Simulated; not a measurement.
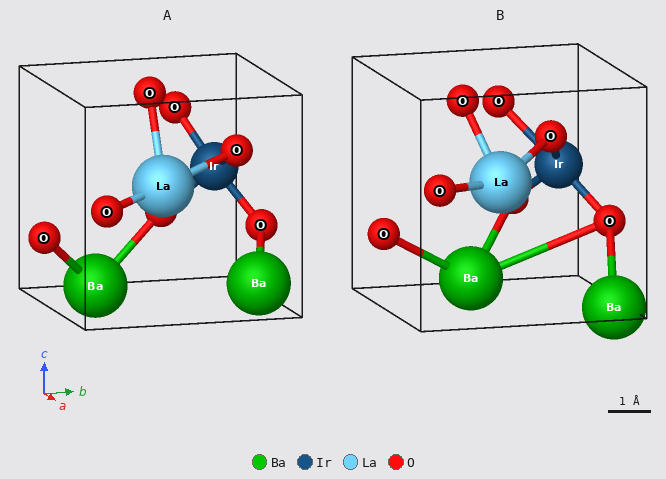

Two geometries of an amorphous cell of composition Ba2LaIrO6 (coarse preliminary run), drawn at one scale. One is the start of a relaxation, the other its converged end. A ball-and-stick model of the cell of the calculation, seen slightly off an axis.

All numbers below come from an electronic-structure code, DFT PBEsol, scalar-relativistic, plane waves, PAW. (plane-wave cutoff 420 eV; k-point mesh 1 × 1 × 1; occupations gaussian; smearing width 0.05 eV; collinear spin; cell relaxed at fixed shape; force threshold 0.05 eV/Å; at most 45 steps)

**Which geometry has the lower energy?**

Structure B is the relaxed one. A Ba atom moves most relative to the cell: 1.01 Å along [2 3 1]. By element the largest moves are Ba 1.01 Å, O 0.93 Å, Ir 0.37 Å, La 0.23 Å. The volume changes by +12.6 %, with a = b = c 5.498 → 5.720 Å (+4.0 %). Near-neighbour distances that change, for instance: Ba–O 4.086 → 2.914 Å, Ba–O 2.727 → 3.706 Å, Ba–O 2.791 → 3.717 Å, Ba–O 3.338 → 2.413 Å. New near contacts form, among them: Ba–O (3.71 → 2.80 Å), Ba–O (4.09 → 2.91 Å). Near contacts open, among them: Ba–O (2.73 → 3.71 Å), Ba–O (2.79 → 3.72 Å). Bond angles that change, for instance: O–Ba–O 92.0° → 158.4°, Ba–O–Ir 140.3° → 95.0°, Ba–O–La 82.1° → 121.9°. After 21 accepted moves (24 points after the start) the energy has fallen by 253 meV per atom. The largest force component goes from 2 to 0.019 eV/Å. Pressure: 9.72 GPa at the start and −0.01 GPa at the end. The line search rejected the trial step at point 11 of the run, counted from 0. The SCF was repeated twice at an unchanged geometry on a basis and grid sized afresh for the cell, which shifted the energy by 10.4 meV per atom at most. The program noted that the starting moments weren't kept. The run may lie on a higher electronic state than the lowest, so the end point isn't shown to be the ground-state structure.

Limits of the set-up: the periodic images lie only 5.5 Å apart, so the values are limited by the cell's size.

The PBEsol cell relaxation behind this (10 atoms in its input) took 27 s (wall time) on 8 threads of Arm Neoverse V2, with a peak memory of 0.46 GiB. Launch command: `dft run input.yaml --threads 8 --pin off --max-ram 14336MiB --backend cpu --events-out ev --progress --plain --runs-dir out`. The host was shared, so the time is rough. The program was a development build.
